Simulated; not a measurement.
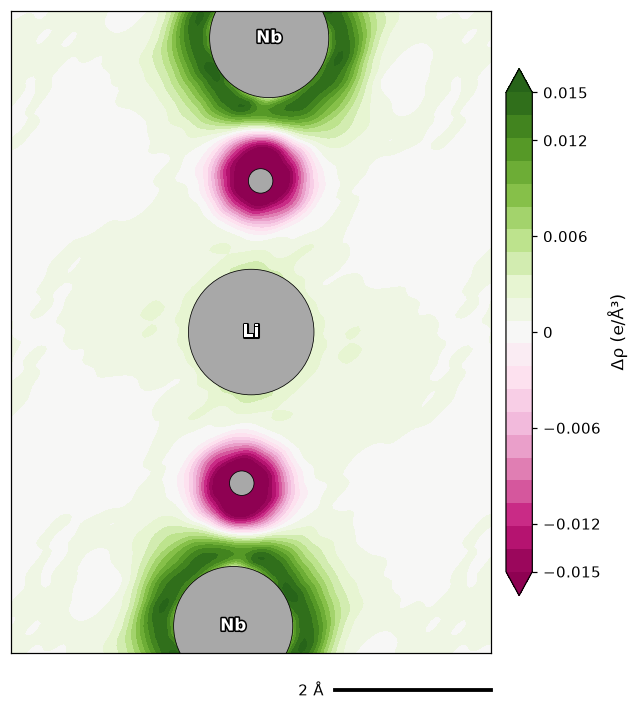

LiNbF6. Difference of the valence pseudo-densities of two functionals at the same geometry, on the (011̄) plane of the calculation cell: one of PBE and r2SCAN less the other.

Space group R-3; a cell that goes back to a database of computed crystals (as listed there, or changed since), not necessarily the ambient phase; started from the database structure prototype, which need not be the ambient phase.

Both computed with an electronic-structure code (plane waves, PAW), on the same k-point mesh. Grey discs cover the atomic cores.

Question: Which was subtracted from which, and what does the map show?

Answer: It is PBE less r2SCAN. Against r2SCAN, PBE gives more density around Nb (+0.008 e/Å³ on average at 1.1 Å from the nucleus).

Wall times with 8 atoms in the input: PBE band structure, 7 s; r2SCAN relaxation, 1.9 min. They ran on 4 threads of Arm Neoverse V1. This isn't a like-for-like benchmark. The hosts were shared, so the times are rough. The program was a development build.
